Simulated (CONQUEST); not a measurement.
# Run report: NbH2, geometry relaxation (part 2 of 2)

The same run, continued: NbH2 (Immm, 6 atoms in the cell); Kohn-Sham DFT of a periodic cell, PBE with D2, PseudoDojo NC PBE, no spin polarisation (CONQUEST 1.3); 5×5×4 k-mesh, fermi-dirac of 0.05 eV. The structure derives from an entry of the Crystallography Open Database. It belongs to a series of runs on one base structure; here: edges of the box strained at random at fixed volume.

Geometry of the input (Å; fractional positions):
```
3.1823  0.0000  0.0000
0.0000  3.2912  0.0000
0.0000  0.0000  4.5355
Nb 0.0000  0.0000  0.0000
Nb 0.5000  0.5000  0.5000
H  0.0000  0.5000  0.2500
H  0.5000  0.0000  0.7500
H  0.0000  0.5000  0.7500
H  0.5000  0.0000  0.2500
```

File coords.dat
```
    6.0135941882     0.0000000000     0.0000000000
    0.0000000000     6.2195270926     0.0000000000
    0.0000000000     0.0000000000     8.5709038608
6
  0.0000000000   0.0000000000   0.0000000000 1 T T T
  0.5000000000   0.5000000000   0.5000000000 1 T T T
  0.0000000000   0.5000000000   0.2500000000 2 T T T
  0.5000000000   0.0000000000   0.7500000000 2 T T T
  0.0000000000   0.5000000000   0.7500000000 2 T T T
  0.5000000000   0.0000000000   0.2500000000 2 T T T
```

File coord_next.dat
```
      6.15810362366438646      0.00000000000000000      0.00000000000000000
      0.00000000000000000      6.15824452666376843      0.00000000000000000
      0.00000000000000000      0.00000000000000000      8.79184802638843266
       6
      0.00000000000000000      0.00000000000000000      0.00000000000000000     1  T  T  T
      0.50000000000000000      0.50000000000000000      0.49999999999999989     1  T  T  T
      0.00000000000000000      0.50000000000000000      0.24999999999999994     2  T  T  T
      0.50000000000000000      0.00000000000000000      0.74999999999999944     2  T  T  T
      0.00000000000000000      0.50000000000000000      0.74999999999999944     2  T  T  T
      0.50000000000000000      0.00000000000000000      0.24999999999999994     2  T  T  T
```

Trajectory as extended XYZ (Å, eV, eV/Å), 8 frames, from step=0 to step=7
```
6
Lattice="3.1823 0.0000 0.0000 0.0000 3.2912 0.0000 0.0000 0.0000 4.5355" Properties=species:S:1:pos:R:3:forces:R:3 step=0 energy=-3453.87335
Nb    0.0000    0.0000    0.0000    0.0000   0.0000   0.0000
Nb    1.5911    1.6456    2.2678    0.0000   0.0000   0.0000
H     0.0000    1.6456    1.1339    0.0000   0.0000  -0.1783
H     1.5911    0.0000    3.4016    0.0000   0.0000  -0.1783
H     0.0000    1.6456    3.4016    0.0000   0.0000   0.1783
H     1.5911    0.0000    1.1339    0.0000   0.0000   0.1783
6
Lattice="3.2647 0.0000 0.0000 0.0000 3.3045 0.0000 0.0000 0.0000 4.5984" Properties=species:S:1:pos:R:3:forces:R:3 step=1 energy=-3453.94011
Nb    0.0000    0.0000    0.0000    0.0000   0.0000   0.0000
Nb    1.6323    1.6522    2.2992    0.0000   0.0000   0.0000
H     0.0000    1.6522    1.1496    0.0000   0.0000  -0.0535
H     1.6323    0.0000    3.4488    0.0000   0.0000  -0.0535
H     0.0000    1.6522    3.4488    0.0000   0.0000   0.0535
H     1.6323    0.0000    1.1496    0.0000   0.0000   0.0535
6
Lattice="3.2659 0.0000 0.0000 0.0000 3.2622 0.0000 0.0000 0.0000 4.6117" Properties=species:S:1:pos:R:3:forces:R:3 step=2 energy=-3453.94795
Nb    0.0000    0.0000    0.0000    0.0000   0.0000   0.0000
Nb    1.6329    1.6311    2.3058    0.0000   0.0000   0.0000
H     0.0000    1.6311    1.1529    0.0000   0.0000   0.0054
H     1.6329    0.0000    3.4587    0.0000   0.0000   0.0054
H     0.0000    1.6311    3.4587    0.0000   0.0000  -0.0054
H     1.6329    0.0000    1.1529    0.0000   0.0000  -0.0054
6
Lattice="3.2699 0.0000 0.0000 0.0000 3.2691 0.0000 0.0000 0.0000 4.6328" Properties=species:S:1:pos:R:3:forces:R:3 step=3 energy=-3453.94969
Nb    0.0000    0.0000    0.0000    0.0000   0.0000   0.0000
Nb    1.6350    1.6345    2.3164    0.0000   0.0000   0.0000
H     0.0000    1.6345    1.1582    0.0000   0.0000   0.0012
H     1.6350    0.0000    3.4746    0.0000   0.0000   0.0012
H     0.0000    1.6345    3.4746    0.0000   0.0000  -0.0012
H     1.6350    0.0000    1.1582    0.0000   0.0000  -0.0012
6
Lattice="3.2596 0.0000 0.0000 0.0000 3.2595 0.0000 0.0000 0.0000 4.6388" Properties=species:S:1:pos:R:3:forces:R:3 step=4 energy=-3453.95067
Nb    0.0000    0.0000    0.0000    0.0000   0.0000   0.0000
Nb    1.6298    1.6298    2.3194    0.0000   0.0000   0.0000
H     0.0000    1.6298    1.1597    0.0000   0.0000   0.0002
H     1.6298    0.0000    3.4791    0.0000   0.0000   0.0002
H     0.0000    1.6298    3.4791    0.0000   0.0000  -0.0002
H     1.6298    0.0000    1.1597    0.0000   0.0000  -0.0002
6
Lattice="3.2623 0.0000 0.0000 0.0000 3.2622 0.0000 0.0000 0.0000 4.6450" Properties=species:S:1:pos:R:3:forces:R:3 step=5 energy=-3453.95093
Nb    0.0000    0.0000    0.0000    0.0000   0.0000   0.0000
Nb    1.6311    1.6311    2.3225    0.0000   0.0000   0.0000
H     0.0000    1.6311    1.1613    0.0000   0.0000   0.0001
H     1.6311    0.0000    3.4838    0.0000   0.0000   0.0002
H     0.0000    1.6311    3.4838    0.0000   0.0000  -0.0001
H     1.6311    0.0000    1.1613    0.0000   0.0000  -0.0002
6
Lattice="3.2577 0.0000 0.0000 0.0000 3.2577 0.0000 0.0000 0.0000 4.6514" Properties=species:S:1:pos:R:3:forces:R:3 step=6 energy=-3453.95119
Nb    0.0000    0.0000    0.0000    0.0000   0.0000   0.0000
Nb    1.6288    1.6289    2.3257    0.0000   0.0000   0.0000
H     0.0000    1.6289    1.1628    0.0000   0.0000  -0.0001
H     1.6288    0.0000    3.4885    0.0000   0.0000  -0.0001
H     0.0000    1.6289    3.4885    0.0000   0.0000   0.0001
H     1.6288    0.0000    1.1628    0.0000   0.0000   0.0001
6
Lattice="3.2587 0.0000 0.0000 0.0000 3.2588 0.0000 0.0000 0.0000 4.6524" Properties=species:S:1:pos:R:3:forces:R:3 step=7 energy=-3453.95121
Nb    0.0000    0.0000    0.0000    0.0000   0.0000   0.0000
Nb    1.6294    1.6294    2.3262    0.0000   0.0000   0.0000
H     0.0000    1.6294    1.1631    0.0000   0.0000  -0.0001
H     1.6294    0.0000    3.4893    0.0000   0.0000  -0.0001
H     0.0000    1.6294    3.4893    0.0000   0.0000   0.0001
H     1.6294    0.0000    1.1631    0.0000   0.0000   0.0001
```

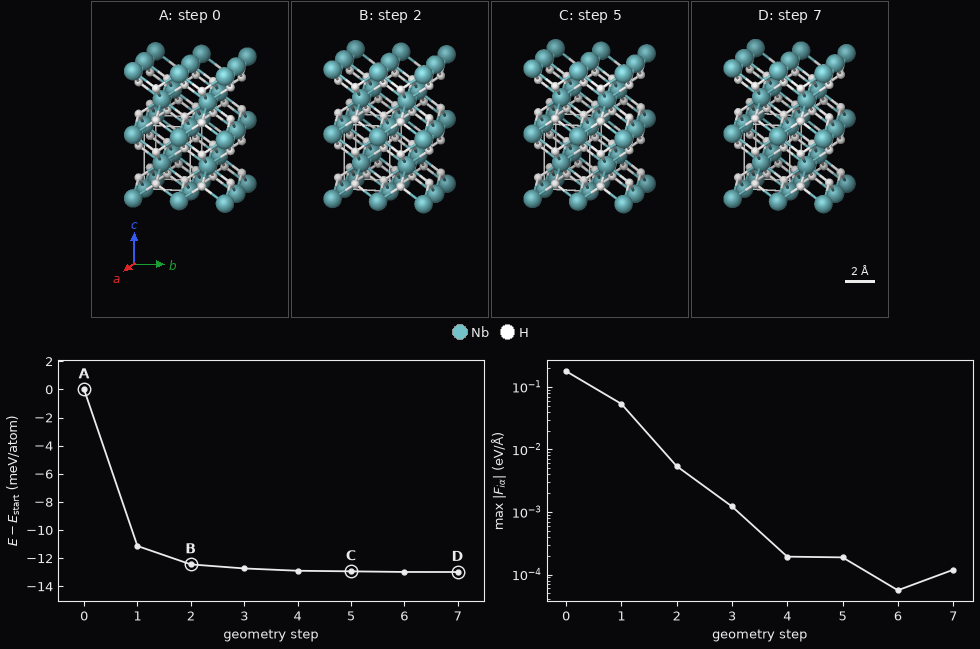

*Frames of the relaxation (ball-and-stick view of the cell of the calculation, repeated 2 × 2 × 2, seen slightly off an axis) above the curves, on which the letters mark them (steps are counted from 0).*

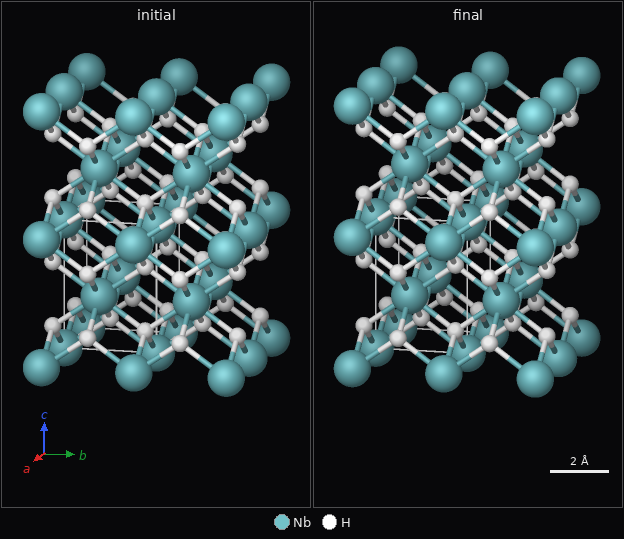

*Before (left) and after (right) the relaxation, at one scale (ball-and-stick view of the cell of the calculation, repeated 2 × 2 × 2, seen slightly off an axis).*

Over 7 geometry steps the energy falls by 13.0 meV per atom. Largest force component: 0.18 eV/Å at the start, 0.00012 eV/Å at the end. The atoms keep their places relative to the cell (all moves are under 0.005 Å). The drawn cell changes as follows: a 3.182 → 3.259 Å (+2.4 %), b 3.291 → 3.259 Å (−1.0 %), c 4.536 → 4.652 Å (+2.6 %); the volume changes by +4.0 %. Among the contacts that change: Nb1–H4 1.954 → 2.002 Å. The space group (tolerance 0.01 Å) goes from Immm (No. 71) to I4/mmm (No. 139). (Atoms are counted from 1 in the order of the input.)

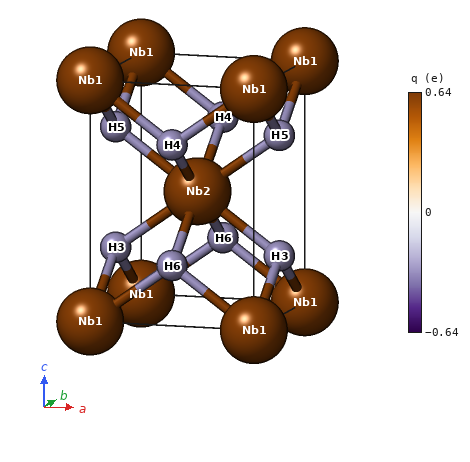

*Mulliken charges, as the colour of each atom (ball-and-stick view of the cell of the calculation, seen slightly off an axis; atoms are numbered from 1 in the order of the input).*

By element: Nb +0.61 and H −0.31 e.

Key numbers

| quantity | value |
| --- | --- |
| outcome | converged |
| space group (tolerance 0.01 Å) | Immm (71) → I4/mmm (139) |
| electrons treated | 30 |
| free energy | −3453.9653 eV |
| Fermi energy | −5.269 eV |
| gap on the k-point mesh | none (metallic) |
| pressure | 0.06 GPa |
| final volume | 49.41 Å³ |
| largest force (length of the vector) at the end | under 0.001 eV/Å |
| final cell | a = 3.259 Å, b = 3.259 Å, c = 4.652 Å, α = 90.00°, β = 90.00°, γ = 90.00° |
| hardware | 1 thread of Intel Xeon @ 2.50GHz (Skylake/Cascade Lake), 16 GiB of memory available, shared host |
| wall time | 6.7 min |
| peak memory | 0.37 GiB |

Notes

Further notes kept with the run: safemin_cell:: Electronic structure dE is similar to atom movement dE; increase tolerance 0.000000329641 -0.000000269359. Points of doubt noted for this run: small atomic basis.
